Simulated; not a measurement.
# Energy of PbO along a strain of the cell

System: PbO (Pmmn, 4 atoms in the cell).
Method: DFT PBE, scalar-relativistic, plane waves, PAW, no spin polarisation.

The 7 runs differ only in the geometry, by a strain of the cell at fixed fractional positions. Against run 4, the strain is εxx = −0.98 η and εyy = η. The structure derives from an entry of the Crystallography Open Database.

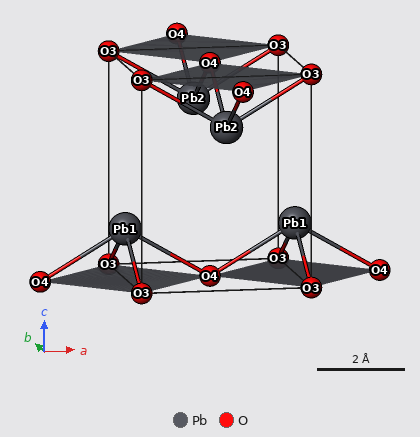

Figure 1. The structure of run 4 (polyhedral view of the cell of the calculation, seen slightly off an axis; polyhedra are completed across the faces of the cell; atoms are numbered from 1 in the order of the input). An atom can appear more than once, as a periodic image.

**Input of run 4**
```yaml
crystal:
  lattice:
    - [4.014144, 0.0, 0.0]
    - [0.0, 3.934656, 0.0]
    - [0.0, 0.0, 5.022]
  atoms:
    - { symbol: Pb, position: [0.0, 0.5, 0.2351] }
    - { symbol: Pb, position: [0.5, 0.0, 0.7649] }
    - { symbol: O, position: [0.0, 0.0, 0.0] }
    - { symbol: O, position: [0.5, 0.5, 0.0] }
basis:
  ecutwfc: 420
kpoints:
  mp_grid: { grid: [8, 8, 6] }
hamiltonian:
  xc: pbe
scf:
  occupations: { method: gaussian, width: 0.05 }
output:
  forces: true
  stress: true
  eigenvalues: true
```

Command:
```bash
dft run input.yaml --threads 1 --pin off --max-ram 2560MiB --backend cpu --events-out ev --progress --plain --runs-dir out
```

Run 6 differs from it as follows:
```diff
-    - [4.014144, 0.0, 0.0]
-    - [0.0, 3.934656, 0.0]
+    - [3.894912, 0.0, 0.0]
+    - [0.0, 4.053888, 0.0]
```

**Results, with one run withheld**

| run | strain parameter η (%) | free energy per atom, from the lowest run given (meV) | pressure (GPa) | gap on the mesh (eV) |
| --- | --- | --- | --- | --- |
| 1 | −2.0202 | 8.91 | 5.25 | 1.22 |
| 2 | −1.5152 | 6.09 | 5.13 | 1.22 |
| 3 | −0.5051 | 2.02 | 4.96 | 1.23 |
| 4 | 0.0000 | 0.74 | 4.91 | 1.23 |
| 5 | 0.5051 | 0.00 | 4.87 | 1.23 |
| 6 | 3.0303 | ? | ? | ? |
| 7 | 5.0505 | 16.16 | 5.55 | 1.22 |

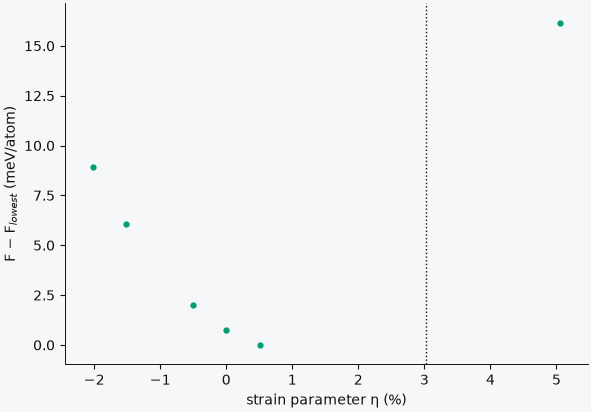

Figure 2. Free energy per atom of the runs given; the dotted line marks run 6.

What should run 6 give?

A cubic polynomial in the coordinate, fitted to the 6 runs given, misses them by at most 0.01 meV per atom. With x = η − 0.2525, it reads F = 0.30841 − 1.4863 x + 1.007 x² − 0.0018125 x³ (meV per atom). At run 6 it gives 3.91 meV per atom, and the run itself gives 3.80. The fit has its minimum at η = 0.9920 %.

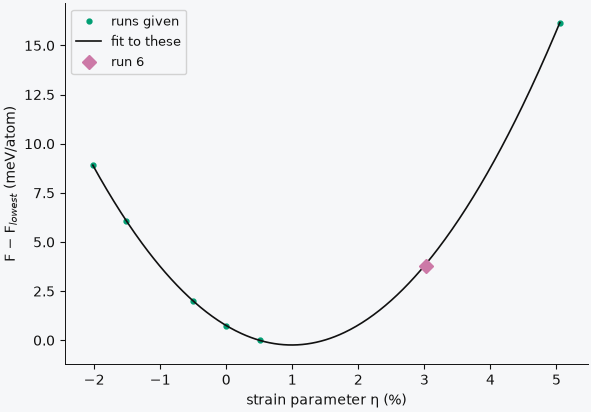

Figure 3. The fit and the withheld run.

**Output, shortened to warnings, some set-up lines, iterations and results (run 6)**
```
Basis set: ecut = 420 eV, 1577 PW (Γ), exchange–correlation on 54×60×72 points (8 copies of the dense FFT grid, shifted against one another)
Symmetry: 8 space group operations
k-points: 100 of 384
Initial density: superposition of atomic densities (neutral atoms: chi_scale 0, normalization atom), corrected by the library's trained network
[...]
SCF iter   1: F=—  HF=-24947.029359 eV  |F-HF|=—  |Δ(HF+E_count)|=         —  Δρ=1.70e-3  dr2=1.71e-3  ethr=1.77e-3  ⟨swp⟩=6.1  Hψ=10896  notcnv=0
SCF iter   2: F=—  HF=-24947.030700 eV  |F-HF|=—  |Δ(HF+E_count)|=   1.34e-3  Δρ=8.07e-4  dr2=2.65e-4  ethr=4.28e-6  ⟨swp⟩=2.4  Hψ=5353  notcnv=0
SCF iter   3: F=—  HF=-24947.030863 eV  |F-HF|=—  |Δ(HF+E_count)|=   1.63e-4  Δρ=2.36e-4  dr2=2.77e-5  ethr=6.64e-7  ⟨swp⟩=2.1  Hψ=4030  notcnv=0
SCF iter   4: F=—  HF=-24947.030838 eV  |F-HF|=—  |Δ(HF+E_count)|=   2.46e-5  Δρ=1.10e-4  dr2=7.76e-6  ethr=6.93e-8  ⟨swp⟩=2.1  Hψ=4002  notcnv=0
SCF iter   5: F=—  HF=-24947.030839 eV  |F-HF|=—  |Δ(HF+E_count)|=   8.11e-7  Δρ=2.84e-5  dr2=6.29e-7  ethr=1.94e-8  ⟨swp⟩=2.0  Hψ=3077  notcnv=0
SCF iter   6: F=-24947.030839 eV  HF=-24947.030839 eV  |F-HF|=5.47e-8  |Δ(HF+E_count)|=   3.87e-7  Δρ=6.58e-6  dr2=4.83e-8  ethr=2.50e-10  ⟨swp⟩=7.3  Hψ=11723  notcnv=0
SCF 1 converged in 6 iterations: F = -24947.030839 eV  dr2 = 4.83e-8
SCF converged after 6 iterations
Free energy (F): -24947.030839 eV
Harris-Foulkes:  -24947.030839 eV  (|F-HF|=5.47e-8)
Internal energy: -24947.030839 eV  (E = F + TS)
E sigma→0 (E₀):  -24947.030839 eV
Fermi energy:    9.229135 eV
--- Per-component energies (eV) ---
  E_band       = -102.383147
  E_kinetic    = 929.392725
  E_local      = -3128.947639  (includes V_loc(G=0)·N_el)
  E_nonlocal   = 798.524248
  E_hartree    = 1247.810293
  E_xc         = -588.947479
  E_vxc        = -453.095922  (∫ρ·V_xc dr)
  E_paw        = -21129.445404  (= ΣΔE_a)
  E_vpaw       = -743.874220  (= ΣTr[D̂ρ^β])
  E_aug_tail   = 0.004836  (compensation charges beyond the density's cutoff)
  E_ewald      = -3075.422420
  E_smearing   = -0.000000  (= −TS)
  E_closure    = -0.000000  (closes the sum)
  Σ components = -24947.030839   (vs F -24947.030839, Δ=0.00e0)
--- Forces (eV/Å), atoms counted from 1 ---
  atom   1  Pb     0.00000000     0.00000000     0.48926841
  atom   2  Pb    -0.00000000    -0.00000000    -0.48926841
  atom   3  O      0.00000000     0.00000000     0.34072168
  atom   4  O     -0.00000000    -0.00000000    -0.34072168
  max |Σ_I F_I| component: 0.00e0 eV/Å
--- Stress (GPa, compression-positive) ---
        6.893599       0.000000      -0.000000
        0.000000       3.818366      -0.000000
       -0.000000      -0.000000       4.393643
  P = ⅓ Tr σ = 5.0352 GPa (50.352 kbar)
```

Notes: Spin–orbit coupling is left out, which matters for Pb.

Time and hardware: 7 timed runs behind this (PBE single point; inputs of 4 atoms) took 10 to 11 s of wall time each (median 11 s), on one thread of Arm Neoverse V1. The hosts were shared, so the times are rough. The program was a development build.
